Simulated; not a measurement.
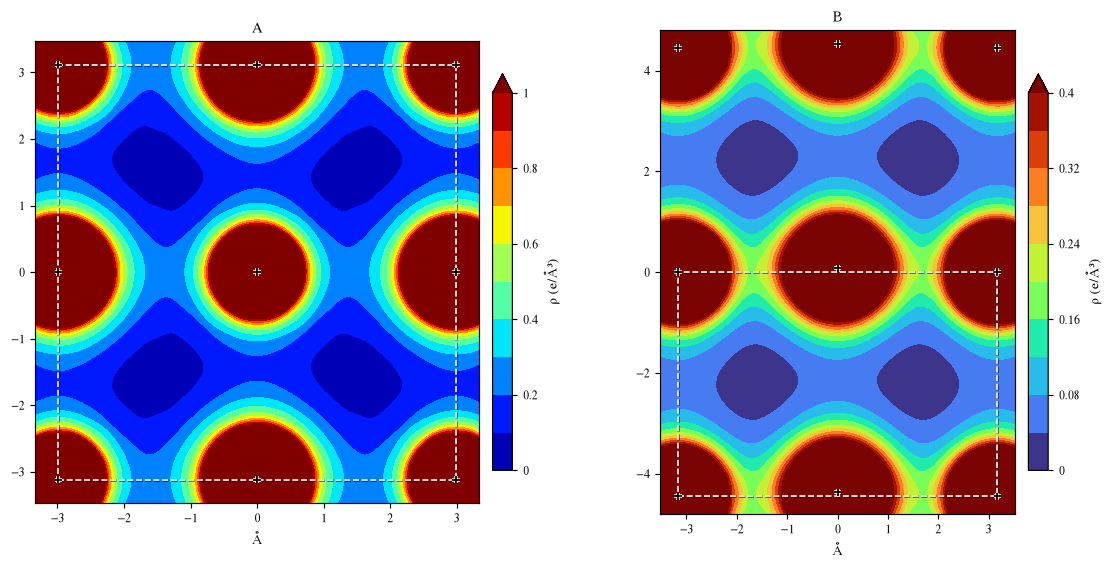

The valence electron density of 2 systems, each on a plane through atoms (crosses mark nuclei in the plane).

Method: DFT PBE, scalar-relativistic, plane waves, PAW.

System 1: GaSb, the (110) plane of the conventional cell. Space group Immm; a point of a scan over the structure, not its minimum; a cell that goes back to a database of computed crystals (as listed there, or changed since), not necessarily the ambient phase; computed pressure about −2 GPa in this cell; PAW files of the earlier set (soft_1).

System 2: InSb, the (101̄) plane of the conventional cell. Space group Pmm2; a point of a scan over the structure, not its minimum; a structure from a database of computed crystals, not necessarily the ambient phase; changed on purpose from its base cell (shift of Sb2 along [0 0 1], its symmetry partners moved alike: +0.100 A in the relaxed cell; volume per atom at fixed shape 31.3650); PAW files of the earlier set (soft_1).

```
In Sb
1.0
     3.14489    0.00000    0.00000
     0.00000    6.34264    0.00000
     0.00000    0.00000    3.14485
In Sb
1 1
Direct
  0.00000 0.00000 0.12418
  0.00000 0.50000 0.15817
```

> Which map belongs to which system?

Panel A is system 1, GaSb: the plane holds Ga and Sb. Ga–Sb (2.99 Å): the density is about 0.24 e/Å³ at the midpoint. Panel B is system 2, InSb: the plane holds In and Sb. In–Sb (3.17 Å): the density is about 0.2 e/Å³ at the midpoint.

Of two timed runs behind this (PBE single point; inputs of 2 atoms), the shorter needed 23 s of wall time and the longer 24 s, on 2 threads of Arm Neoverse V1 or Intel Xeon Platinum 8488C (Sapphire Rapids). Launch command: `dft run input.yaml --threads 2 --pin off --max-ram 4096MiB --backend cpu --events-out ev --progress --plain --runs-dir out`. The hosts were shared with other jobs. The program was a development build.
